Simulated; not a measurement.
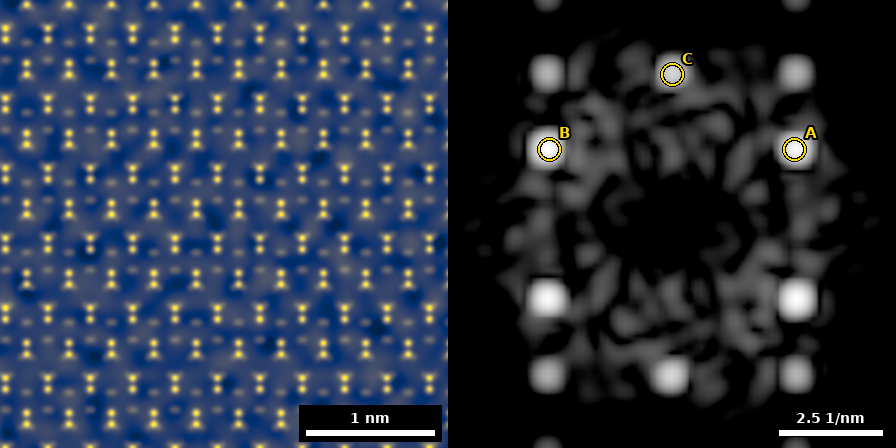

Z-contrast image of TiO₂ (Pbcn, No. 60) along [101]. Simulation: incoherent imaging, intensity Z^1.6 per atom, probe width 0.50 Å, thin sample. The display is stretched by a gamma of 0.8; percentages refer to the linear signal. The speckle of an amorphous layer was added. Atomic positions: the input geometry of an electronic-structure calculation (not necessarily at equilibrium).

The right panel is the modulus of the image's Fourier transform on a logarithmic scale.

a = 4.515 Å, b = 5.497 Å, c = 4.939 Å, α = 90.00°, β = 90.00°, γ = 90.00°

### Index the marked spots and give their plane spacings (the zone axis points at the viewer; indices equivalent by symmetry, or all signs reversed, are as good).

A: (-1 -1 1), d = 2.85 Å; B: (1 -1 -1), d = 2.85 Å; C: (0 -2 0), d = 2.75 Å. A and B enclose 118°, and every spot obeys the zone law hu + kv + lw = 0 for [101].

Run time: the run behind this (12 atoms in its input) took 18 s of wall time on 4 threads of Arm Neoverse V1, with a peak memory of 0.83 GiB. The host was shared with other jobs. The program was a development build.
